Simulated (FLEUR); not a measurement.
**Energy of Te along an even scaling of the cell**

System: Te (P3₁21, 3 atoms in the cell).
Method: Kohn-Sham DFT of a periodic cell, revPBE, all-electron, no spin polarisation (FLEUR MaX-R8.1 (patched build s14)).

The 5 runs differ only in the geometry, by an even scaling of the cell at fixed fractional positions. The structure derives from an entry of the Crystallography Open Database.

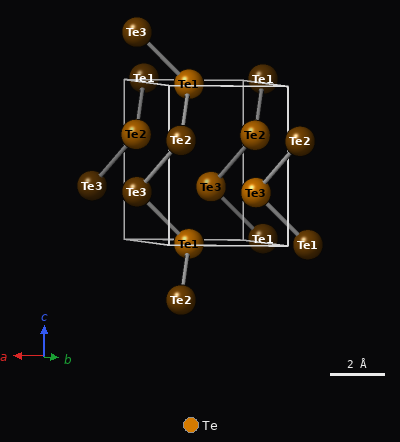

Figure 1. The structure of run 3 (ball-and-stick view of the cell of the calculation, seen at an oblique angle; neighbours outside the cell are drawn fainter; atoms are numbered from 1 in the order of the input).

## Input of run 3
```
<?xml version="1.0" encoding="UTF-8" standalone="no"?>
<fleurInput fleurInputVersion="0.39">
   <comment>
      Te                                                                                                  
   </comment>
   <calculationSetup>
      <cutoffs Kmax="3.8" Gmax="11.8" GmaxXC="11.8" numbands="0"/>
      <scfLoop itmax="60" minDistance="0.00001" maxIterBroyd="15" imix="Anderson" alpha="0.05" precondParam="0.0" spinf="2.0"/>
      <coreElectrons ctail="T" frcor="F" kcrel="0" coretail_lmax="0"/>
      <xcFunctional name="rpbe" relativisticCorrections="F"/>
      <magnetism jspins="1"/>
      <soc l_soc="F" theta="0.0" phi="0.0" spav="F"/>
      <expertModes spex="0" secvar="F"/>
      <geometryOptimization l_f="F" forcealpha="1.0" forcemix="BFGS" epsdisp="0.00001" epsforce="0.00001"/>
      <ldaU l_linMix="F" mixParam="0.05" spinf="1.0"/>
   </calculationSetup>
   <cell>
      <bzIntegration valenceElectrons="66.0" mode="hist" fermiSmearingEnergy="0.00183747">
         <kPointListSelection listName="default-1"/>
         <!-- k-points included here -->
         <xi:include xmlns:xi="http://www.w3.org/2001/XInclude" href="kpts.xml"> </xi:include>
      </bzIntegration>
      <!-- symmetry operations included here -->
      <xi:include xmlns:xi="http://www.w3.org/2001/XInclude" href="sym.xml"> </xi:include>
      <bulkLattice scale="1.0000000000">
         <bravaisMatrix>
            <row-1>    8.4168401589683999     0.0000000000000000     0.0000000000000000</row-1>
            <row-2>   -4.2084200794841999     7.2891973973430435     0.0000000000000000</row-2>
            <row-3>    0.0000000000000000     0.0000000000000000    11.1947375621304008</row-3>
         </bravaisMatrix>
      </bulkLattice>
   </cell>
   <atomSpecies>
      <species name="Tellurium (Te)" element="Te" atomicNumber="52">
         <mtSphere radius="2.43" gridPoints="829" logIncrement="0.016"/>
         <atomicCutoffs lmax="10" lnonsphr="8"/>
         <electronConfig flipSpins="F">
            <coreConfig>(1s1/2) (2s1/2) (2p1/2) (2p3/2) (3s1/2) (3p1/2) (3p3/2) (4s1/2) (3d3/2) (3d5/2)</coreConfig>
            <valenceConfig>(4p1/2) (4p3/2) (5s1/2) (4d3/2) (4d5/2) (5p1/2) (5p3/2)</valenceConfig>
            <stateOccupation state="(5p1/2)" spinUp="0.666667" spinDown="0.666667"/>
            <stateOccupation state="(5p3/2)" spinUp="1.333333" spinDown="1.333333"/>
         </electronConfig>
         <energyParameters s="5" p="5" d="5" f="4"/>
         <lo type="SCLO" l="1" n="4" eDeriv="0"/>
         <lo type="SCLO" l="1" n="4" eDeriv="1"/>
         <lo type="SCLO" l="2" n="4" eDeriv="0"/>
         <lo type="SCLO" l="2" n="4" eDeriv="1"/>
         <lo type="SCLO" l="0" n="5" eDeriv="2"/>
         <lo type="SCLO" l="3" n="4" eDeriv="2"/>
      </species>
   </atomSpecies>
   <atomGroups>
      <atomGroup species="Tellurium (Te)">
         <relPos label="                   1">-.2690000000 -.2690000000 .0000000000</relPos>
         <relPos label="                   2">.0000000000 .2690000000 -1.000/3.000</relPos>
         <relPos label="                   3">.2690000000 .0000000000 1.000/3.000</relPos>
         <force calculate="T" relaxXYZ="TTT"/>
      </atomGroup>
   </atomGroups>
   <output dos="F" band="F" slice="F">
      <checks vchk="F" cdinf="F"/>
      <bandDOS minEnergy="-.5*Htr" maxEnergy="0.5*Htr" sigma="0.015" storeEVData="T"/>
      <vacuumDOS vacdos="F" integ="F" star="F" nstars="0" locx1="0.0" locy1="0.0" locx2="0.0" locy2="0.0" nstm="0" tworkf="0.0"/>
      <unfoldingBand unfoldBand="F" supercellX="1" supercellY="1" supercellZ="1"/>
      <plotting iplot="0" polar="F">
         <plot TwoD="T" vec1="  1.0  0.0  0.0" vec2="  0.0  1.0  0.0" vec3="  0.0  0.0  1.0" zero="  0.0  0.0  0.0" file="plot"/>
      </plotting>
      <chargeDensitySlicing numkpt="0" minEigenval="0.0" maxEigenval="0.0" nnne="0" pallst="F"/>
      <specialOutput eonly="F"/>
      <magneticCircularDichroism mcd="F" energyLo="-10.0" energyUp="0.0"/>
   </output>
  <!-- We include the file relax.xml here to enable relaxations (see documentation) -->
  <xi:include xmlns:xi="http://www.w3.org/2001/XInclude" href="relax.xml"> <xi:fallback/> </xi:include>
</fleurInput>
```

Command:
```bash
inpgen -f crystal.txt -profile fastHighL; fleur
```

Run 4 has the same physical settings and fractional positions; its lattice vectors (Å) are:
```
   4.512612    0.000000    0.000000
  -2.256306    3.908037    0.000000
   0.000000    0.000000    6.001956
```

## Results, with one run withheld

| run | volume per atom (Å³) | free energy per atom, from the lowest run given (meV) | gap on the mesh (eV) |
| --- | --- | --- | --- |
| 1 | 31.890 | 65.17 | 0.64 |
| 2 | 32.568 | 42.22 | 0.64 |
| 3 | 33.925 | 12.47 | 0.66 |
| 4 | 35.282 | ? | ? |
| 5 | 35.961 | 0.00 | 0.67 |

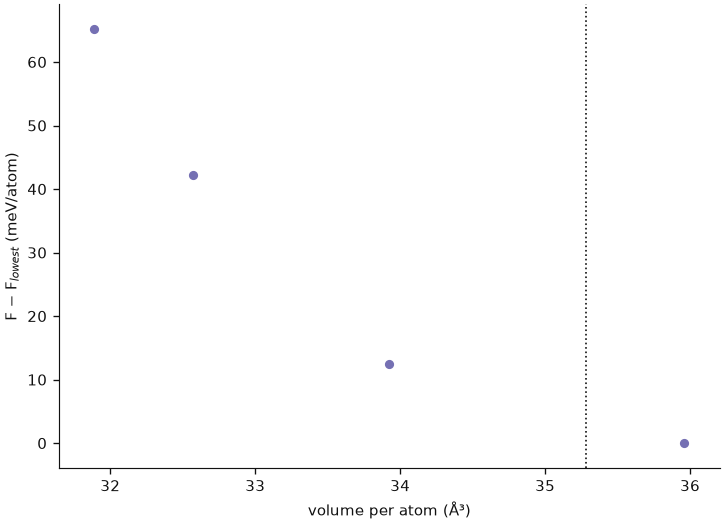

Figure 2. Free energy per atom of the runs given; the dotted line marks run 4.

What should run 4 give?

A quadratic polynomial in V^(−2/3) (the Birch–Murnaghan form), fitted to the 4 runs given, misses them by at most 0.10 meV per atom. With x = V^(−2/3) − 0.09618 Å⁻², it reads F = 19.209 + 9942.8 x + 1.2686e+06 x² (meV per atom). At run 4 it gives 0.35 meV per atom, and the run itself gives 0.47. The fit has its minimum at 35.684 Å³ per atom, where V d²F/dV² gives 43.1 GPa. Cell shape and fractional positions are held, so this is the stiffness under even scaling; the relaxed bulk modulus wasn't computed and can be far lower in a crystal of layers, chains or molecules like this one. The gap on the mesh goes, without turning, from 0.64 eV in run 1 to 0.67 eV in run 5; run 4 has 0.67 eV. These are gaps of this functional on this mesh, which can miss the band edges; they aren't the measured gap.

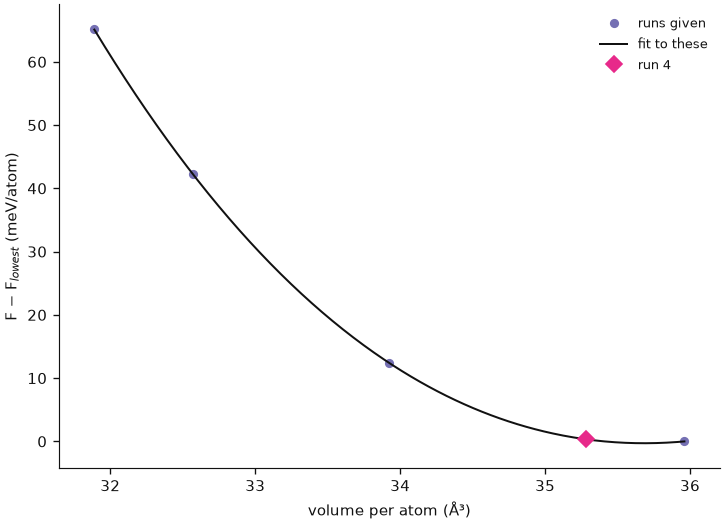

Figure 3. The fit and the withheld run.

## Output (run 4)
```
Welcome to FLEUR        (www.flapw.de)
      MaX-Release 8.1          (www.max-centre.eu)

 ========== k-point set info ==========
 Selected k-point list: default-1
 k-point list type: mesh
 7 x 7 x 5
 Number of k points: 32

 ------------Calculation Setup---------------------------
 Number of OMP-threads    :            1
 Number of basis functions:          811
 Approximate size of matrices (H+S) per k-point:         0.020 GB
 --------------------------------------------------------

 Iteration:     1   Distance:       5.00746615 me/bohr^3

 Iteration:     2   Distance:       4.70544344 me/bohr^3

 Iteration:     3   Distance:       1.16101551 me/bohr^3

 Iteration:     4   Distance:       0.27236057 me/bohr^3

 Iteration:     5   Distance:       0.21478180 me/bohr^3

 Iteration:     6   Distance:       0.05371138 me/bohr^3

 Iteration:     7   Distance:       0.00766527 me/bohr^3

 Iteration:     8   Distance:       0.00680472 me/bohr^3

 Iteration:     9   Distance:       0.00077621 me/bohr^3

 Iteration:    10   Distance:       0.00013380 me/bohr^3

 Iteration:    11   Distance:       0.00012312 me/bohr^3

 Iteration:    12   Distance:       0.00002125 me/bohr^3

 Iteration:    13   Distance:       0.00000468 me/bohr^3

 ********************************************************************
 Run finished successfully
 Stop message:
   all done
 ********************************************************************
```

Run times: 5 timed runs behind this (revPBE equation of state; inputs of 3 atoms) took 96 s to 1.9 min of wall time each (median 1.8 min), on one thread of Intel Xeon 6975P-C (Granite Rapids). The hosts were shared with other jobs, which can slow a run.
